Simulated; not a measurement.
A series of calculations on Si

## 1. A change

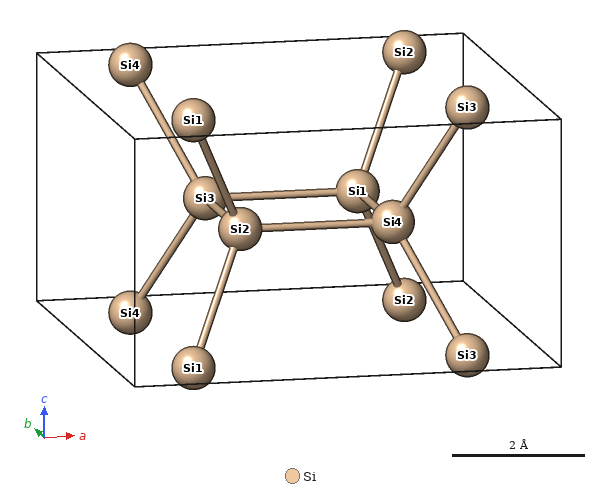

The starting point is a symmetric starting cell of Si. A ball-and-stick model of the conventional cell (2 times the calculation's cell), seen slightly off an axis. Lengths and directions refer to the drawn axes.

The calculation used an electronic-structure code, DFT PBEsol, scalar-relativistic, plane waves, PAW. Set-up: plane-wave cutoff 420 eV; k-point mesh 10 × 10 × 10; occupations gaussian; smearing width 0.05 eV; no spin polarisation.

Now this is done to it. All lengths are scaled by +0.7 % (volume +2.0 %), the atoms keeping their fractional coordinates. No relaxation follows. The starting cell wasn't computed here and needn't be at equilibrium, so the pressure needn't be due to the change alone.

The input:
```yaml
crystal:
  lattice:
    - [-3.3471594412, 3.3471594412, 1.9349388384]
    - [3.3471594412, -3.3471594412, 1.9349388384]
    - [3.3471594412, 3.3471594412, -1.9349388384]
  atoms:
    - { symbol: Si, position: [0.17880106, 0.17880106, 0.35760212] }
    - { symbol: Si, position: [0.82119894, 0.82119894, 0.64239788] }
    - { symbol: Si, position: [0.17880106, 0.82119894, 0.0] }
    - { symbol: Si, position: [0.82119894, 0.17880106, 0.0] }
basis:
  ecutwfc: 420
kpoints:
  mp_grid: { grid: [10, 10, 10] }
hamiltonian:
  xc: pbesol
scf:
  occupations: { method: gaussian, width: 0.05 }
output:
  forces: true
  stress: true
  eigenvalues: true
  populations: true
```

Command:
```bash
dft run input.yaml --threads 1 --pin off --max-ram 1331MiB --backend cpu --events-out ev --progress --plain --runs-dir out
```

> Predict the response.

The pressure is −1.9 GPa (not all of it need come from the change, since the unchanged cell can be under pressure at this level too). The principal stresses (compression positive) are −2.1 GPa along c and −1.9 GPa across it. The largest forces, 0.041 eV/Å, act on Si1, Si2, Si3 and Si4. Some distances before and after: Si–Si 2.378 → 2.394 Å, Si–Si 2.343 → 2.358 Å. The space group stays I4/mmm (No. 139).

## 2. A change

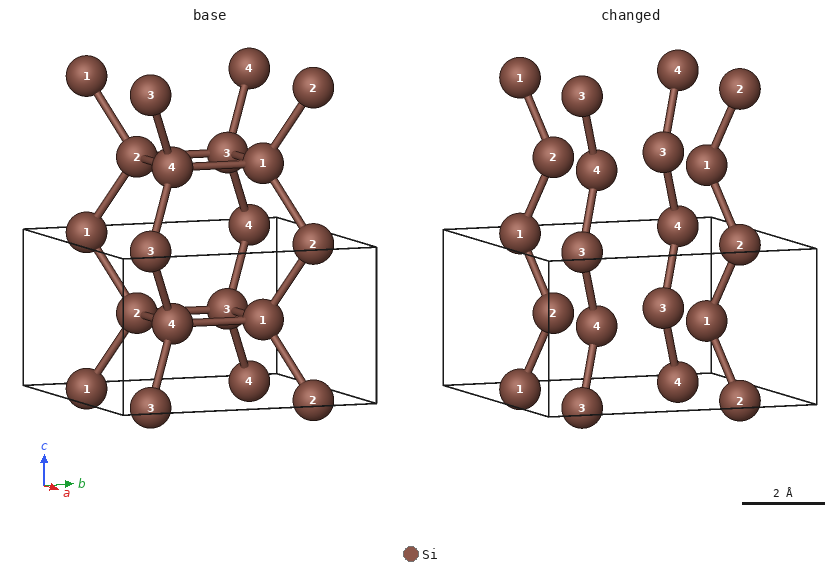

Left: a symmetric starting cell of Si. Right: the same structure after one change, at the same scale. A ball-and-stick model of the conventional cell (2 times the calculation's cell), repeated 1 × 1 × 2 with one cell outlined, seen slightly off an axis. Lengths and directions refer to the drawn axes.

Computed with DFT r2SCAN, scalar-relativistic, plane waves, PAW. Settings: plane-wave cutoff 500 eV; k-point mesh 10 × 10 × 10; occupations gaussian; smearing width 0.05 eV; no spin polarisation.

> Which change leads from the left to the right?

The cell is strained by −0.3 % along c and +5.7 % across it (volume +11.4 %) and atoms are displaced by 0.26 Å relative to the cell: Si2 0.26 Å along [−1 −1 0]. No relaxation follows. The starting cell wasn't computed here and needn't be at equilibrium, so the pressure needn't be due to the change alone.

> How do the computed properties respond?

The pressure is 3.3 GPa (not all of it need come from the change, since the unchanged cell can be under pressure at this level too). The principal stresses (compression positive) are 23.7 GPa along c and −6.8 GPa across it. The largest forces, 4.7 eV/Å, act on Si1, Si2, Si3 and Si4; on Si3 it points along [1 −1 0]. The forces point straight back along the displacements (cosine −1.00). Some distances before and after: Si–Si 2.378 → 2.887 Å, Si–Si 2.343 → 2.112 Å. The space group stays I4/mmm (No. 139).

## 3. Distortion

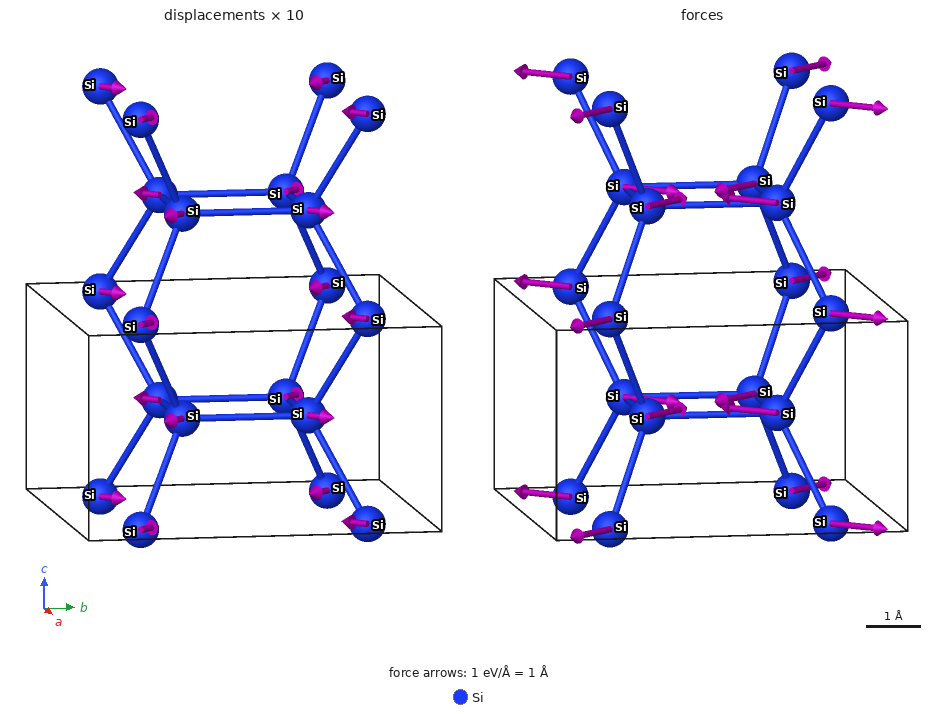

Left: a symmetric starting cell of Si, with purple arrows for the displacements applied to it (without the part that the change of the cell carries along). Right: the displaced structure with the computed forces. Besides, the cell is strained by +2.5 % along c and −0.5 % across it (volume +1.4 %). A ball-and-stick model of the conventional cell (2 times the calculation's cell), repeated 1 × 1 × 2 with one cell outlined, seen slightly off an axis. Lengths and directions refer to the drawn axes.

The calculation used DFT PBE, scalar-relativistic, plane waves, PAW. Set-up: plane-wave cutoff 420 eV; k-point mesh 10 × 10 × 10; occupations gaussian; smearing width 0.05 eV; no spin polarisation.

Describe the distortion and the response.

Atoms are displaced by 0.06 Å relative to the cell. No relaxation follows. The starting cell wasn't computed here and needn't be at equilibrium, so the pressure needn't be due to the change alone. Some distances before and after: Si–Si 2.378 → 2.450 Å, Si–Si 2.343 → 2.313 Å. The space group stays I4/mmm (No. 139). The pressure is −0.3 GPa (not all of it need come from the change, since the unchanged cell can be under pressure at this level too). The principal stresses (compression positive) are 1.4 GPa along c and −1.2 GPa across it. The largest forces, 1.3 eV/Å, act on 4 Si atoms of the calculation's cell. The forces point straight back along the displacements (cosine −1.00).

## 4. Distortion

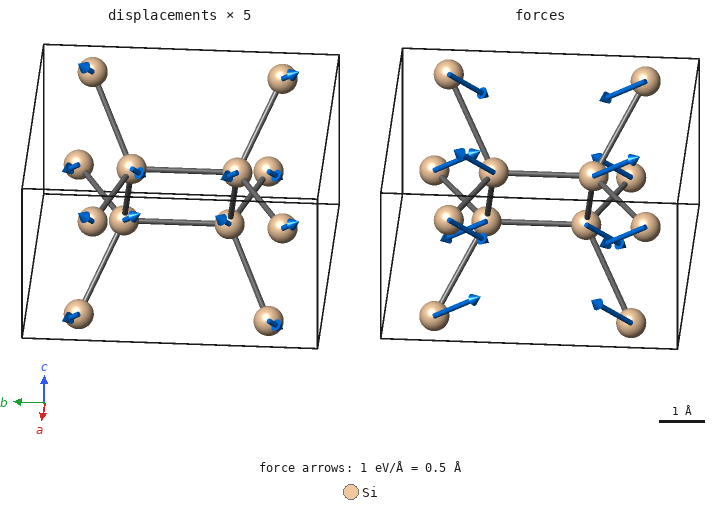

Left: a symmetric starting cell of Si, with blue arrows for the displacements applied to it (without the part that the change of the cell carries along). Right: the displaced structure with the computed forces. Besides, the cell is strained by −2.6 % along c and +0.4 % across it (volume −1.8 %). Style: ball-and-stick. Shown: the conventional cell (2 times the calculation's cell), from a free direction. Lengths and directions refer to the drawn axes.

Level of theory: DFT r2SCAN, scalar-relativistic, plane waves, PAW. (plane-wave cutoff 500 eV; k-point mesh 10 × 10 × 10; occupations gaussian; smearing width 0.05 eV; no spin polarisation)

### Describe the distortion and the response.

Atoms are displaced by 0.10 Å relative to the cell. No relaxation follows. The starting cell wasn't computed here and needn't be at equilibrium, so the pressure needn't be due to the change alone. The pressure is 4.2 GPa (not all of it need come from the change, since the unchanged cell can be under pressure at this level too). The principal stresses (compression positive) are −1.3 GPa along c and 6.9 GPa across it. The largest forces, 2.8 eV/Å, act on 4 Si atoms of the calculation's cell. The forces point straight back along the displacements (cosine −1.00). Some distances before and after: Si–Si 2.378 → 2.246 Å, Si–Si 2.343 → 2.428 Å. The space group stays I4/mmm (No. 139).

Wall-clock times with 4 atoms in the input: PBE single point, 7 s; PBEsol single point, 9 s; r2SCAN single point (2 runs), 19 to 22 s each. They ran on one thread (processor not recorded). Each time covers all that its run computed. The program was a development build.
